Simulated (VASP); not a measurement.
System: Si₂Mo, space group P6_222 (No. 180).

Input of the run:
```
SYSTEM = Si2Mo
  PREC = Accurate
  ENCUT = 520
  EDIFF = 1E-6
  ISMEAR = 0
  SIGMA = 0.02
  LREAL = .FALSE.
  LASPH = .TRUE.
  NELM = 60
  ALGO = Normal
  ISIF = 2
  LWAVE = .FALSE.
  LCHARG = .FALSE.
  GGA = PS
  KPAR = 4
```

Launched with:
```bash
cat potpaw_PBE.64/Mo_sv/POTCAR potpaw_PBE.64/Si/POTCAR > POTCAR
mpirun -np 4 vasp_std > vasp.out
```

Method: plane-wave DFT, no spin polarisation; energies at scaled volumes of the given cell, shape and fractions fixed, counted from the fit's minimum, third-order Birch-Murnaghan fit (VASP 6.6.1). Level: PBEsol.

- k mesh: 6×6×4
- occupations: Gaussian
- smearing width: 0.02 eV
- potentials: VASP PAW PBE potentials, recommended
- wave cutoff: 520 eV

Predict the energy against volume. The volume takes the values 12.71, 12.98, 13.24, 13.51, 13.77 Å³/atom.

A third-order Birch–Murnaghan fit gives V0 = 13.25 Å³/atom, B0 = 222 GPa and B′ = 4.4. The energy is 15.93 meV/atom at volume 12.71 Å³/atom and 13.51 meV/atom at 13.77 Å³/atom; the lowest computed point is at volume 13.24 Å³/atom (0.00 meV/atom), and no other minimum shows.

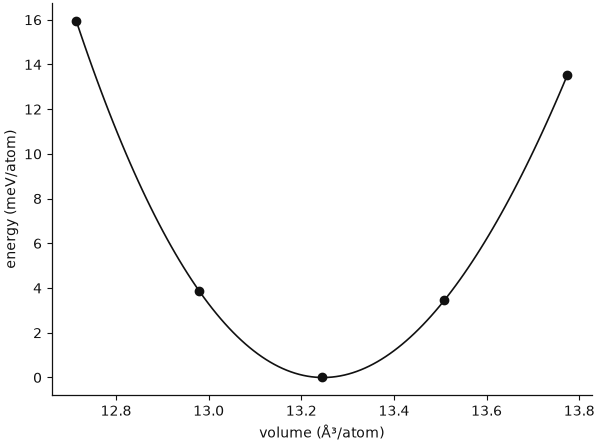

Limits of the calculation: the atomic fractions, and in a volume scan the shape, are frozen while scaling, which makes layered, chain and framework solids too stiff.

Cost: 6 timed runs behind this (PBEsol equation of state; inputs of 9 atoms) took 38 s to 3.4 min of wall time each (median 40 s), on 4 MPI ranks of AMD EPYC 7R13 (Zen 3). The hosts were shared with other jobs, which can slow a run.
